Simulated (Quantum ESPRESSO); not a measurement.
## A series of single points on Mg

System: Mg (Fm-3m, 1 atom in the cell).
Method: Kohn-Sham DFT of a periodic cell, PBE, SSSP 1.3 efficiency PBE, no spin polarisation (Quantum ESPRESSO 7.5).

The 7 runs differ only in the geometry, by an even scaling of the cell at fixed fractional positions. The structure derives from a Materials Project entry.

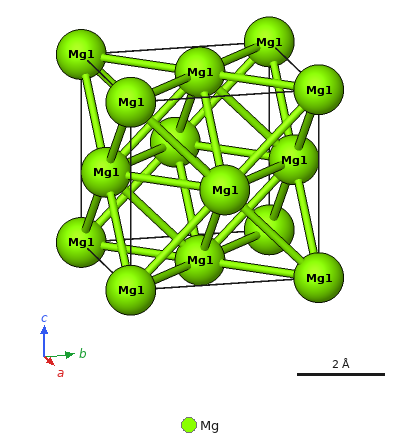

Figure 1. The structure of run 4 (ball-and-stick view of the cell 4 times as large as that of the calculation, set on its symmetry axes, seen slightly off an axis; atoms are numbered from 1 in the order of the input).

**The input of run 4**
```
&CONTROL
  calculation = 'scf'
  prefix = 'pwscf'
  outdir = './tmp'
  pseudo_dir = './pseudo'
  tprnfor = .true.
  tstress = .true.
  disk_io = 'low'
/
&SYSTEM
  ibrav = 0
  nat = 1
  ntyp = 1
  ecutwfc = 55
  ecutrho = 440
  nbnd = 6
  occupations = 'smearing'
  smearing = 'fd'
  degauss = 0.00367493
/
&ELECTRONS
  conv_thr = 2d-10
  electron_maxstep = 120
  mixing_beta = 0.5
/
ATOMIC_SPECIES
Mg    24.3050 Mg.pbe-n-kjpaw_psl.0.3.0.UPF
CELL_PARAMETERS angstrom
   0.0000000000    2.2442560000    2.2442560000
   2.2442560000    0.0000000000    2.2442560000
   2.2442560000    2.2442560000    0.0000000000
ATOMIC_POSITIONS crystal
Mg     0.0000000000    0.0000000000    0.0000000000
K_POINTS automatic
10 10 10 0 0 0
```

**File pp_density.in of run 4**
```
&INPUTPP
  prefix = 'pwscf'
  outdir = './tmp'
  filplot = 'density.dat'
  plot_num = 0
/
&PLOT
  nfile = 1
  filepp(1) = 'density.dat'
  iflag = 3
  output_format = 6
  fileout = 'density.cube'
/
```

**File pp_potential.in of run 4**
```
&INPUTPP
  prefix = 'pwscf'
  outdir = './tmp'
  filplot = 'potential.dat'
  plot_num = 11
/
&PLOT
  nfile = 1
  filepp(1) = 'potential.dat'
  iflag = 3
  output_format = 6
  fileout = 'potential.cube'
/
```

Command:
```bash
OMP_NUM_THREADS=1 pw.x -in pw.in > pw.out
OMP_NUM_THREADS=1 pp.x -in pp_density.in > pp_density.out
OMP_NUM_THREADS=1 pp.x -in pp_potential.in > pp_potential.out
```

Run 2 has the same physical settings and fractional positions; its lattice vectors (Å) are:
```
   0.000000    2.213924    2.213924
   2.213924    0.000000    2.213924
   2.213924    2.213924    0.000000
```

**Results, with one run withheld**

| run | volume per atom (Å³) | free energy per atom, from the lowest run given (meV) | pressure (GPa) |
| --- | --- | --- | --- |
| 1 | 21.251 | 17.64 | 3.40 |
| 2 | 21.703 | ? | ? |
| 3 | 22.155 | 3.96 | 1.51 |
| 4 | 22.607 | 0.88 | 0.69 |
| 5 | 23.059 | 0.00 | −0.05 |
| 6 | 23.512 | 1.11 | −0.72 |
| 7 | 23.964 | 4.01 | −1.33 |

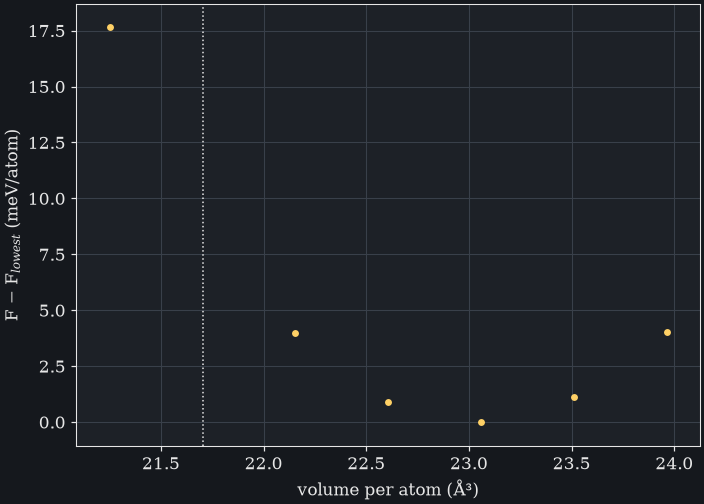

Figure 2. Free energy per atom of the runs given; the dotted line marks run 2.

Estimate the energy of run 2 from the others.

A cubic polynomial in V^(−2/3) (the Birch–Murnaghan form), fitted to the 6 runs given, misses them by under 0.01 meV per atom. With x = V^(−2/3) − 0.12463 Å⁻², it reads F = 0.4398 + 824.35 x + 3.8239e+05 x² + 1.1643e+05 x³ (meV per atom). At run 2 it gives 9.46 meV per atom, and the run itself gives 9.46. The slope of the fit gives a pressure −dF/dV of 2.41 GPa there, and the run prints 2.41 GPa. The fit has its minimum at 23.026 Å³ per atom, where V d²F/dV² gives 36.1 GPa: the bulk modulus at this level, since symmetry fixes the shape and the positions.

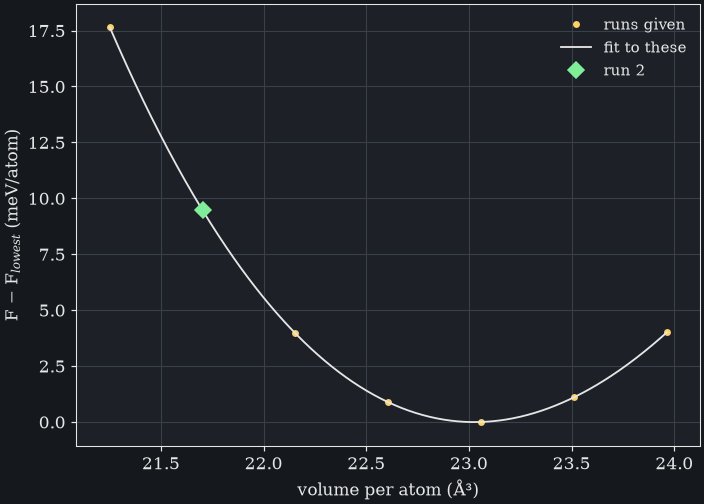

Figure 3. The fit and the withheld run.

**Some lines of the output (run 2)**
```
[...]
     unit-cell volume          =     146.4586 (a.u.)^3
     number of k points=    47  Fermi-Dirac smearing, width (Ry)=  0.0037
     total energy              =     -33.61546934 Ry
     total energy              =     -33.61550518 Ry
     total energy              =     -33.61555359 Ry
     total energy              =     -33.61564574 Ry
     total energy              =     -33.61564336 Ry
     total energy              =     -33.61564344 Ry
     the Fermi energy is     4.0233 ev
!    total energy              =     -33.61564347 Ry
     The total energy is F=E-TS. E is the sum of the following terms:
     Computing stress (Cartesian axis) and pressure
          total   stress  (Ry/bohr**3)                   (kbar)     P=       24.07
```

Timing: 7 timed runs behind this (PBE single point) took 3.5 to 5.6 s of wall time each (median 3.9 s), on one thread of Intel Xeon 6975P-C (Granite Rapids). The hosts were shared with other jobs.
